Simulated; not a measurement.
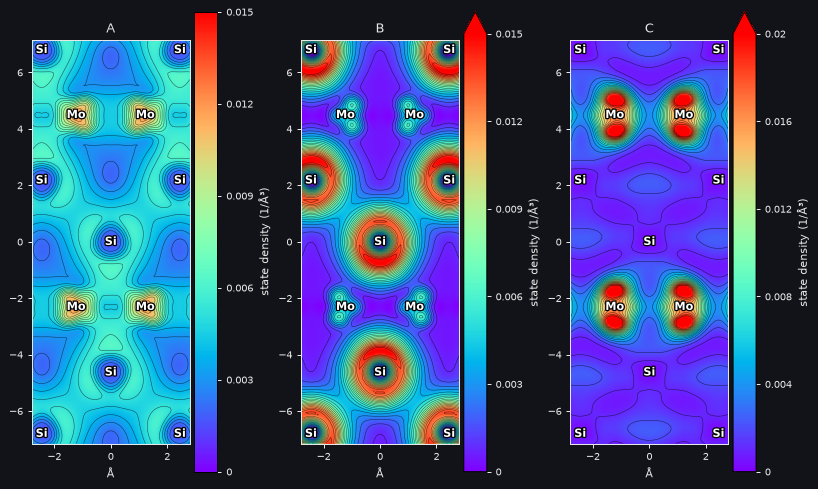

Si3Mo5: densities of the states in three energy windows, on the (11̄0) plane of the conventional cell.

Space group I4/mcm; not relaxed (largest force 0.4 eV/Å); the calculation finds a residual pressure of about 4 GPa at this fixed cell.

The calculation used DFT PBE, scalar-relativistic, plane waves, PAW.

In a PAW calculation such maps are meaningful between the atoms, not at the nuclei.

Q: Match the panels to the energy ranges (zero at the Fermi level): −11.8 to −6.9 eV, −6.6 to −4.4 eV and 0.0 to +1.2 eV.

A: Panel A: −6.6 to −4.4 eV, the lower third of the occupied valence band, mainly Mo 4d (50 %), Si 3p (35 %) and Mo 5s (10 %).
Panel B: −11.8 to −6.9 eV, a separate group of bands, mainly Si 3s (50 %), Mo 4d (25 %) and Mo 5s (15 %).
Panel C: 0.0 to +1.2 eV, the empty states just over the Fermi level, mainly Mo 4d (90 %).
The characters are Löwdin shares on a minimal set of atomic orbitals. At the bottom of an sp band the diffuse p orbitals of such a set take a share of s-like charge between the atoms, so the p share there is overstated.

Run time: 97 s on 4 threads of Arm Neoverse N1, with other jobs on the host, peak memory 1.8 GiB.
